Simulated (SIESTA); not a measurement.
## Bi: 7 runs along one coordinate

System: Bi (P2/m, 2 atoms in the cell).
Method: Kohn-Sham DFT of a periodic cell, PBEsol, PseudoDojo 0.4 standard, converted to PSML, no spin polarisation (SIESTA 5.4.2).

The 7 runs differ only in the geometry, by an even scaling of the cell at fixed fractional positions. The structure derives from a Materials Project entry.

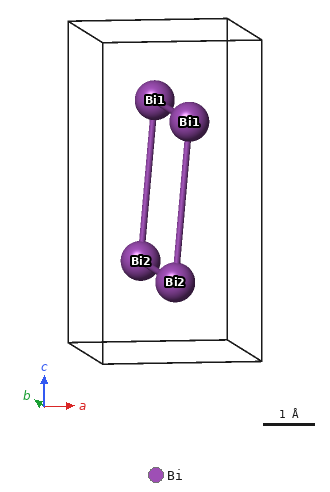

Figure 1. The structure of run 4 (ball-and-stick view of the cell of the calculation, seen slightly off an axis; atoms are numbered from 1 in the order of the input). An atom can appear more than once, as a periodic image.

### Input of run 4
```
SystemName                      Bi
SystemLabel                     Bi
NumberOfSpecies                 1
NumberOfAtoms                   2
%block ChemicalSpeciesLabel
  1  83 Bi
%endblock ChemicalSpeciesLabel

LatticeConstant                 1.0 Ang
%block LatticeVectors
     3.2383762460     0.0000000000     0.0000000000
     0.0000000000     3.2216433200     0.0000000000
    -0.0804548793     0.0000000000     6.4438887882
%endblock LatticeVectors
AtomicCoordinatesFormat         Fractional
%block AtomicCoordinatesAndAtomicSpecies
     0.5442472500     0.0000000000     0.7495778900  1  Bi
     0.4557527500     0.0000000000     0.2504221100  1  Bi
%endblock AtomicCoordinatesAndAtomicSpecies

%block kgrid.MonkhorstPack
    8   0   0  0.0
    0   8   0  0.0
    0   0   4  0.0
%endblock kgrid.MonkhorstPack
XC.Functional                   GGA
XC.Authors                      PBEsol
PAO.BasisSize                   DZP
PAO.EnergyShift                 0.003 Ry
Mesh.Cutoff                     500 Ry
OccupationFunction              FD
ElectronicTemperature           0.05 eV
MaxSCFIterations                120
SCF.MustConverge                false
SCF.Mixer.Method                Pulay
SCF.Mixer.Weight                0.25
SCF.Mixer.History               8
SCF.DM.Tolerance                5.0e-05
SCF.H.Tolerance                 1.0e-03 eV
WriteForces                     true
Charge.Mulliken                 end
%block PAO.Basis
  Bi 4
  n=6 0 2
    5.772 0.000
  n=6 1 2
    8.065 0.000
  n=5 2 2
    3.889 0.000
  n=6 2 1
    8.065
%endblock PAO.Basis
```

Command:
```bash
siesta Bi.fdf > Bi.out 2>&1
```

Lattice vectors (Å) and fractional positions of run 4:
```
   3.238376    0.000000    0.000000
   0.000000    3.221643    0.000000
  -0.080455    0.000000    6.443889
Bi  0.544247  0.000000  0.749578
Bi  0.455753  0.000000  0.250422
```

Run 2 differs from it as follows:
```diff
-     3.2383762460     0.0000000000     0.0000000000
-     0.0000000000     3.2216433200     0.0000000000
-    -0.0804548793     0.0000000000     6.4438887882
+     3.1946090396     0.0000000000     0.0000000000
+     0.0000000000     3.1781022620     0.0000000000
+    -0.0793675179     0.0000000000     6.3567985340
```

### Results, with one run withheld

```csv
run,volume per atom (Å³),"free energy per atom, from the lowest run given (meV)",pressure (GPa)
1,31.597,21.06,3.67
2,32.270,?,?
3,32.942,1.96,1.03
4,33.614,0.00,−0.06
5,34.286,2.35,−1.05
6,34.959,8.62,−1.90
7,35.631,18.22,−2.67
```

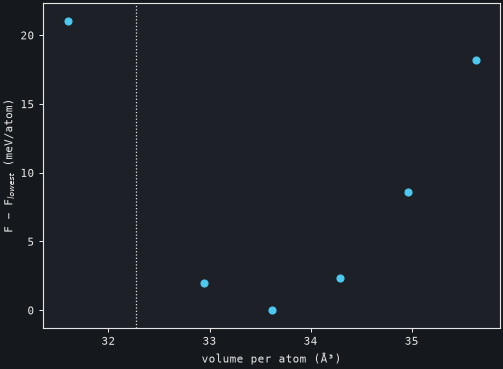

Figure 2. Free energy per atom of the runs given; the dotted line marks run 2.

Estimate the energy of run 2 from the others.

A cubic polynomial in V^(−2/3) (the Birch–Murnaghan form), fitted to the 6 runs given, misses them by at most 0.03 meV per atom. With x = V^(−2/3) − 0.09567 Å⁻², it reads F = 0.23301 − 1127.7 x + 1.3147e+06 x² + 5.9378e+06 x³ (meV per atom). At run 2 it gives 8.76 meV per atom, and the run itself gives 8.74. The slope of the fit gives a pressure −dF/dV of 2.25 GPa there, and the run prints 2.24 GPa. The fit has its minimum at 33.568 Å³ per atom, where V d²F/dV² gives 51.8 GPa. Cell shape and fractional positions are held, so this is the stiffness under even scaling; the relaxed bulk modulus wasn't computed.

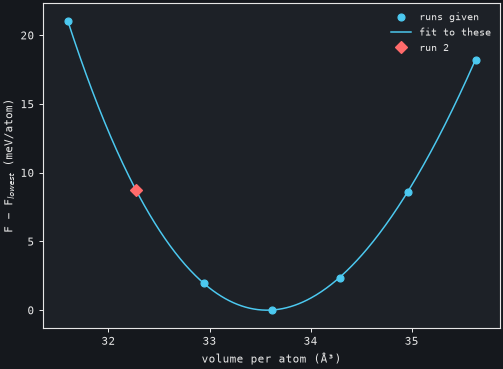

Figure 3. The fit and the withheld run.

### Some lines of the output (run 2)
```
[...]
outcell: Cell volume (Ang**3)        :     64.5393
stepf: Fermi-Dirac step function
siesta: Etot    =     -4457.916555
siesta: FreeEng =     -4457.930748
        iscf     Eharris(eV)        E_KS(eV)     FreeEng(eV)     dDmax    Ef(eV) dHmax(eV)
siesta: E_KS(eV) =            -4457.9760
siesta: E_KS - E_eggbox =     -4457.9760
siesta: Etot    =     -4457.975975
siesta: FreeEng =     -4457.990123
siesta:         Fermi =      -4.138814
siesta: Cell volume =         64.539267 Ang**3
    Orbital volume contribution        =           2.388042 eV
```

Notes: Points of doubt noted for this run: mulliken charges mean little with such far-reaching orbitals. Spin–orbit coupling is left out, which matters for Bi. With a small basis of atomic orbitals these values can differ much from converged plane-wave results.

Cost: 7 timed runs behind this (PBEsol single point; inputs of 2 atoms) took 20 to 23 s of wall time each (median 21 s), on one thread of Intel Xeon 6975P-C (Granite Rapids). Launch command of the longest: `siesta < Bi.fdf > Bi.out 2>&1`. The hosts were shared, so the times are rough.
